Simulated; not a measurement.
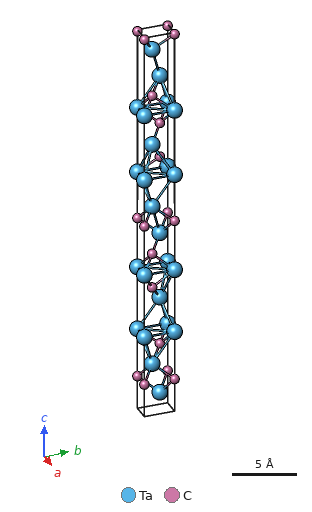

This is the input geometry for a relaxation of solid Ta₄C₃ (set up in R3m). A ball-and-stick model of the conventional cell (3 times the calculation's cell), seen slightly off an axis. Lengths and directions refer to the drawn axes.

Method: DFT PBEsol, scalar-relativistic, plane waves, PAW.

The input:
```yaml
crystal:
  lattice:
    - [1.5605887272, 0.9010063218, 10.227451145]
    - [-1.5605887272, 0.9010063218, 10.227451145]
    - [0.0, -1.8020126435, 10.227451145]
  atoms:
    - { symbol: Ta, position: [0.37344089, 0.37344089, 0.37344089] }
    - { symbol: Ta, position: [0.62447155, 0.62447155, 0.62447155] }
    - { symbol: Ta, position: [0.20982501, 0.20982501, 0.20982501] }
    - { symbol: Ta, position: [0.79443248, 0.79443248, 0.79443248] }
    - { symbol: C, position: [0.50236596, 0.50236596, 0.50236596] }
    - { symbol: C, position: [0.99570497, 0.99570497, 0.99570497] }
    - { symbol: C, position: [0.08475915, 0.08475915, 0.08475915] }
basis:
  ecutwfc: 420
kpoints:
  mp_grid: { grid: [12, 12, 12] }
hamiltonian:
  xc: pbesol
scf:
  occupations: { method: gaussian, width: 0.1 }
output:
  forces: true
  stress: true
  eigenvalues: true
relax:
  adjacent_minimum: "off"
  f_tol: 0.005
  max_steps: 80
  cell: { stress_tol: 0.05 }
```

Launched with:
```bash
dft run input.yaml --threads 2 --pin off --max-ram 5120MiB --backend cpu --events-out ev --progress --plain --runs-dir out
```

Q: Predict the outcome.

A: C6 moves most relative to the cell: 0.010 Å along +c. By element the largest moves are C 0.010 Å, Ta 0.006 Å. The drawn cell changes as follows: a = b 3.121 → 3.103 Å (−0.6 %), c 30.682 → 30.494 Å (−0.6 %); the volume changes by −1.8 %. Near-neighbour distances that change, for instance: Ta3–Ta4 3.096 → 3.073 Å, Ta3–C5 2.194 → 2.174 Å, Ta1–C6 2.259 → 2.239 Å, Ta1–Ta2 3.102 → 3.082 Å. The space group stays R3m (No. 160). After 3 accepted moves (5 points after the start) the energy has fallen by 4.2 meV per atom. Largest force component: 0.32 eV/Å at the start, 0.0044 eV/Å at the end. The pressure goes from −5.45 to −0.04 GPa. The line search rejected the trial step at point 1 of the run, counted from 0. At 1 point the geometry stayed and the basis and grid were re-selected for the new cell (energy shift of 0.3 meV per atom at most each time). The run took 5.5 min on 2 threads of Intel(R) Xeon(R) Processor @ 2.50GHz (Skylake/Cascade Lake), on a shared host, peak memory 0.75 GiB.
